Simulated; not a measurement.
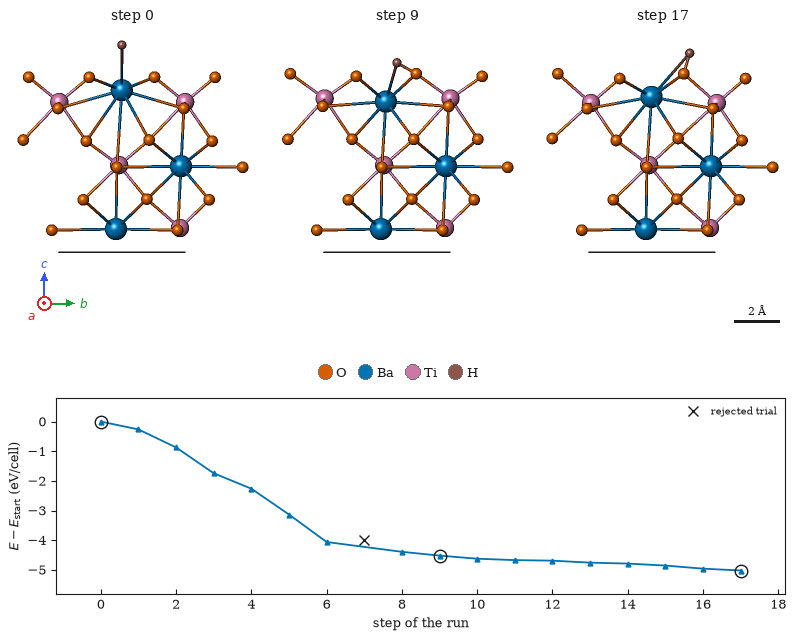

Frames of a constrained relaxation of a slab of composition Ba3Ti3HO9 (cut from the Amm2 phase), marked on the history of the run. Style: ball-and-stick. Shown: the 2 × 1 repeat of the cell, outlined in the plane, without the vacuum (origin shifted), along the a axis.

Case: H put at a hollow O-Ba-O site. The slab is the (1 1 1) face of BaTiO3 with H on it. 8 atoms are held fixed.

Level of theory: DFT PBE, scalar-relativistic, plane waves, PAW.

Input
```yaml
crystal:
  lattice:
    - [4.1058242551, 0.0, 0.0]
    - [-0.0358379955, 5.7128272644, 0.0]
    - [0.0, 0.0, 26.1203733717]
  atoms:
    - { symbol: O, position: [0.0194398852, 0.0129624027, 0.3254164816] }
    - { symbol: Ba, position: [0.9841337872, 0.5224839449, 0.327431352] }
    - { symbol: Ti, position: [0.4678563269, 0.0308558265, 0.3292029409] }
    - { symbol: O, position: [0.5006072489, 0.2625358275, 0.3782291586] }
    - { symbol: O, position: [0.5064368036, 0.7681747665, 0.3794224246] }
    - { symbol: O, position: [0.0152195683, 0.5294565887, 0.4347127366] }
    - { symbol: Ba, position: [0.9799134704, 0.0389781309, 0.436727607] }
    - { symbol: Ti, position: [0.4636360101, 0.5473500125, 0.4384991959] }
    - { symbol: O, position: [0.4945006557, 0.785850308, 0.4821235892] }
    - { symbol: O, position: [0.5007628465, 0.286437549, 0.4800956255] }
    - { symbol: O, position: [-0.002584556, 0.0617861731, 0.5369635842] }
    - { symbol: Ba, position: [0.9874837597, 0.5685524085, 0.5687279409] }
    - { symbol: Ti, position: [0.4810738141, 0.071755977, 0.548099717] }
    - { symbol: O, position: [0.4893860704, 0.3098464884, 0.5910392075] }
    - { symbol: O, position: [0.4920230849, 0.8283462505, 0.5913994395] }
    - { symbol: H, position: [0.6562976383, 0.5689150491, 0.6472945057], spin: 1.0 }
basis:
  ecutwfc: 420
kpoints:
  mp_grid: { grid: [7, 5, 1] }
hamiltonian:
  xc: pbe
scf:
  occupations: { method: gaussian, width: 0.05 }
output:
  forces: true
  eigenvalues: true
  populations: true
magnetization:
  spin_polarized: true
relax:
  adjacent_minimum: "off"
  f_tol: 0.03
  max_steps: 70
  constraints: [{ sites: [0, 1, 2, 3, 4, 5, 6, 7] }]
efield:
  axis: 3
  dipole_correction: true
  ramp_width: 0.04
```

Command:
```bash
dft run input.yaml --threads 2 --pin off --max-ram 5120MiB --backend cpu --events-out ev --progress --plain --runs-dir out
```

Describe the path.

The run was cut off at its time limit before the relaxation converged, so the last structure is only a point on the way. H16 moves most: 1.90 Å at 79° to the normal (−c side). By element the largest moves are H 1.90 Å, Ba 0.31 Å, O 0.16 Å, Ti 0.14 Å. The cell stays as it was. Near-neighbour distances that change, for instance: O15–H16 2.190 → 0.971 Å, Ba12–H16 2.462 → 3.313 Å, O9–Ba12 3.284 → 2.980 Å, O6–Ba12 3.510 → 3.207 Å. New near contacts form, among them: O15–H16 (2.19 → 0.97 Å). Near contacts open, among them: Ba12–H16 (2.46 → 3.31 Å). Bond angles that change, for instance: Ba12–O15–Ti13 105.9° → 95.0°, Ba12–O11–Ba12 147.6° → 158.3°, Ba12–O9–Ti13 77.1° → 85.5°. Over 16 accepted moves (17 points after the start) the energy falls by 5.023 eV per cell of the calculation. Largest force component left free by the constraints: 0.88 eV/Å at the start, 0.41 eV/Å at the end. The line search rejected the trial step at point 7 of the run, counted from 0. From step 0 to 9: H16 moves most (1.10 Å), energy −4.521 eV per cell of the calculation. From step 9 to 17: H16 moves most (1.34 Å), energy −0.502 eV per cell of the calculation.

Limits of the set-up: the periodic images lie only 4.1 Å apart, so the values are limited by the cell's size.

Timing: the PBE relaxation behind this (16 atoms in its input) was stopped at its time limit after 43 min of wall time on 2 threads of Arm Neoverse V2, with a peak memory of 1.8 GiB. The host was shared, and the program was a development build.
